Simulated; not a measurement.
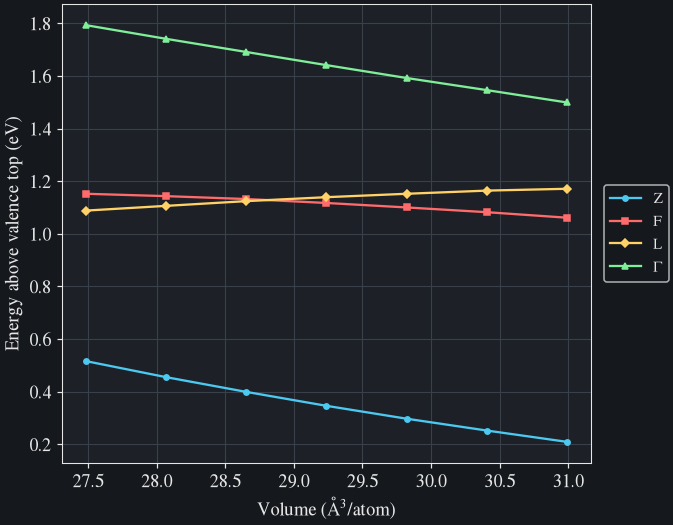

Lowest conduction level at each named k point, counted from the valence-band top at Z. In reduced coordinates of the cell that was run, Z is (0.5, 0.5, 0.5), F is (0.5, 0.5, 0) and L is (0.5, 0, 0).

System: InSe, space group R3m (No. 160), 4 atoms in the primitive cell. The cell is scaled at fixed shape and fractional positions. At 29.24 Å³/atom, a = 4.000 Å, c = 25.320 Å (hexagonal axes). Level of theory: PBEsol, all-electron LAPW, no spin polarisation, no spin-orbit coupling, 8×8×8 k mesh.

How does each level move from 27.48 Å³/atom to 30.99 Å³/atom?

Z falls by 0.31 eV, F falls by 0.09 eV, L rises by 0.08 eV and Γ falls by 0.29 eV.

Which of these conduction levels is lowest, and does that change?

The lowest is the one at Z, over the whole range, so among these points the gap stays direct.

What are the deformation potentials dE/d ln V?

Straight lines against ln V have slopes of −2.6 eV at Z, −0.8 eV at F, +0.7 eV at L and −2.4 eV at Γ.

The values:
```csv
volume,Z (eV),F (eV),L (eV),Γ (eV),pressure (GPa)
27.48 Å³/atom,0.52,1.15,1.09,1.79,3.8
28.07 Å³/atom,0.46,1.14,1.11,1.74,2.5
28.65 Å³/atom,0.40,1.13,1.12,1.69,1.3
29.24 Å³/atom,0.35,1.12,1.14,1.64,0.2
29.82 Å³/atom,0.30,1.10,1.15,1.59,−0.8
30.41 Å³/atom,0.25,1.08,1.16,1.55,−1.6
30.99 Å³/atom,0.21,1.06,1.17,1.50,−2.4
```

Spin-orbit coupling is left out, which matters for In and Se. LDA, GGA and most meta-GGA functionals understate gaps.

Timing: 7 timed runs behind this (PBEsol single point; inputs of 4 atoms) needed 1.7 min of wall time each, on 2 threads of Arm Neoverse V2. Launch command: `dft run input.yaml --threads 2 --pin off --max-ram 8192MiB --backend cpu --events-out ev --progress --plain --runs-dir out`. The hosts were shared, and the program was a development build.
